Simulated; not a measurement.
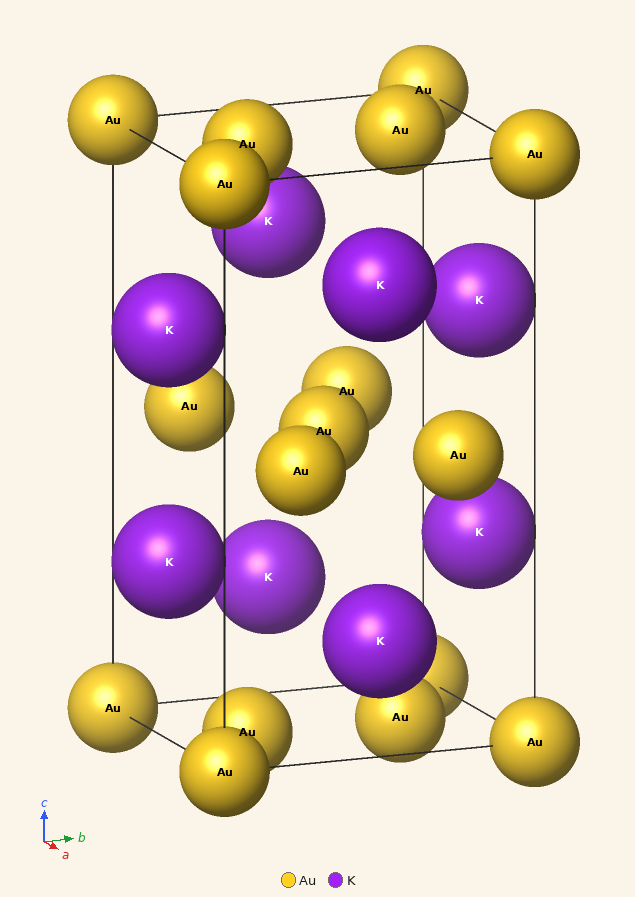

This spheres-only model is shown slightly off an axis. The parallelepiped is the conventional unit cell.

Edges and angles: a = 4.934 Å, b = 5.612 Å, c = 10.125 Å, α = 90.00°, β = 90.00°, γ = 90.00°.

Read off the composition.

K2Au3. The cell holds 4 K, 6 Au, counting shared atoms by their share.

What lattice type does the structure have?

Body-centred orthorhombic.

Give the space group.

Immm (No. 71), with Au on 2a, Au on 4h and K on 4j.

Where the cell comes from: a structure as deposited in the Crystallography Open Database, scaled to 103.7 % of the listed volume. No relaxation was applied. An electronic-structure calculation with the program was run on it.

Time and hardware: the run behind this (5 atoms in its input) took 61 s of wall time on 2 threads (processor not recorded). The program was a development build.
